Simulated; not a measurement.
# ZrS2: what the fields show

The calculation's input:

```
crystal:
  lattice:
    - [-3.6852083116, 6.3829680322, 0.0]
    - [-1.8426041558, -3.1914840161, -6.7579086874]
    - [-5.5278124674, -3.1914840161, 6.7579086874]
  atoms:
    - { symbol: Zr, position: [0.1666666667, 0.6666666667, 0.6666666667] }
    - { symbol: Zr, position: [0.6666666667, 0.6666666667, 0.6666666667] }
    - { symbol: Zr, position: [0.3333333333, 0.3333333333, 0.3333333333] }
    - { symbol: Zr, position: [0.8333333333, 0.3333333333, 0.3333333333] }
    - { symbol: Zr, position: [0.0, 0.0, 0.0] }
    - { symbol: Zr, position: [0.5, 0.0, 0.0] }
    - { symbol: S, position: [0.9801638396, 0.9206553584, 0.7063389875] }
    - { symbol: S, position: [0.4801638396, 0.9206553584, 0.7063389875] }
    - { symbol: S, position: [0.1468305063, 0.587322025, 0.3730056541] }
    - { symbol: S, position: [0.6468305063, 0.587322025, 0.3730056541] }
    - { symbol: S, position: [0.8134971729, 0.2539886917, 0.0396723208] }
    - { symbol: S, position: [0.3134971729, 0.2539886917, 0.0396723208] }
    - { symbol: S, position: [0.3531694937, 0.412677975, 0.6269943459] }
    - { symbol: S, position: [0.8531694937, 0.412677975, 0.6269943459] }
    - { symbol: S, position: [0.5198361604, 0.0793446416, 0.2936610125] }
    - { symbol: S, position: [0.0198361604, 0.0793446416, 0.2936610125] }
    - { symbol: S, position: [0.1865028271, 0.7460113083, 0.9603276792] }
    - { symbol: S, position: [0.6865028271, 0.7460113083, 0.9603276792] }
basis:
  ecutwfc: 420
  xc_grid: 2
kpoints:
  mp_grid: { grid: [2, 2, 2], shift: [0.5, 0.5, 0.5] }
hamiltonian:
  xc: pbe
scf:
  occupations: { method: gaussian, width: 0.01 }
output:
  forces: true
  stress: true
  eigenvalues: true
  write_density: true
  write_potential: true
  elf: true
  volumetric_format: npy
```

Launched as:

```sh
dft run input.yaml --threads 4 --pin off --max-ram 10240MiB --backend cpu --events-out ev --progress --plain --runs-dir out
```

Space group P-3m1; a cell that goes back to a database of computed crystals (as listed there, or changed since), not necessarily the ambient phase.

Theory: DFT PBE, scalar-relativistic, plane waves, PAW.

Core electrons are frozen (PAW), and the valence fields are smoothed inside the atomic spheres.

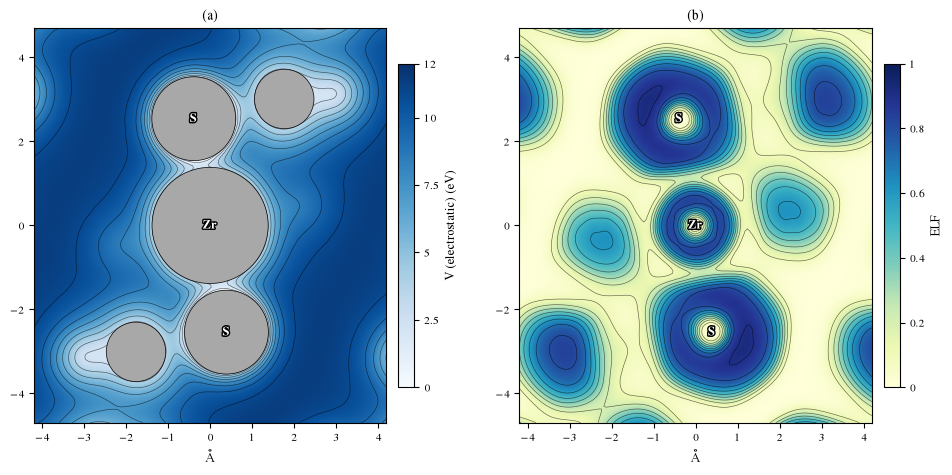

Figure 1. (a) electrostatic potential energy of an electron; (b) electron localisation function on the (100) plane of the calculation cell. Grey discs cover the atomic cores in the potential map.

Read the bonding off the picture.

The section cuts through Zr and S sites.
Zr–S (2.57 Å): the ELF peaks at about 0.85 in the valence shell of S, 0.9 Å from its nucleus, and is about 0.40 at the midpoint.
The features right at Zr lie inside the PAW spheres, where the map follows smoothed inner orbitals and isn't to be read closely.
Outside the cores the potential energy rises away from the atoms and is highest about 2.2 Å from the nearest atoms; its zero is arbitrary.

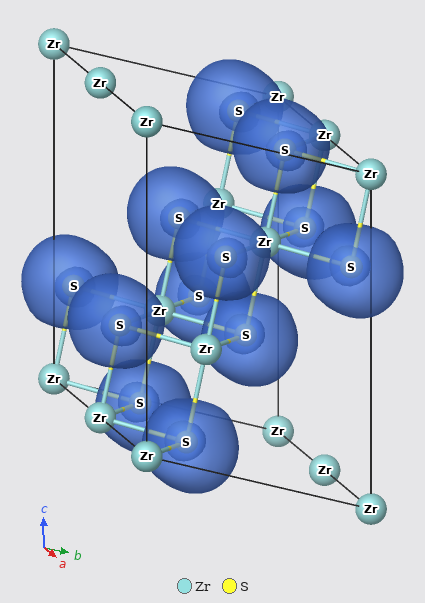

Figure 2. Isosurface of the electron localisation function at 0.7 (blue), seen slightly off an axis. Core shells and regions of very low density are left out. Sticks mark near contacts.

Where are the electrons localised?

The surface consists of twelve regions wrapped around S (the valence shell of each), counted in one cell of 18 atoms. Regions shared between cells count once.

Does the calculation give a band gap?

It is gapped, with a Kohn–Sham gap of 1.5 eV on the k-point mesh, an upper bound to the gap of this method.

Time and hardware: a run of the PBE single point behind this (18 atoms in its input) took 3.1 s of wall time on 4 threads of Arm Neoverse V2, with a peak memory of 1.1 GiB. The host was shared with other jobs. The program was a development build.
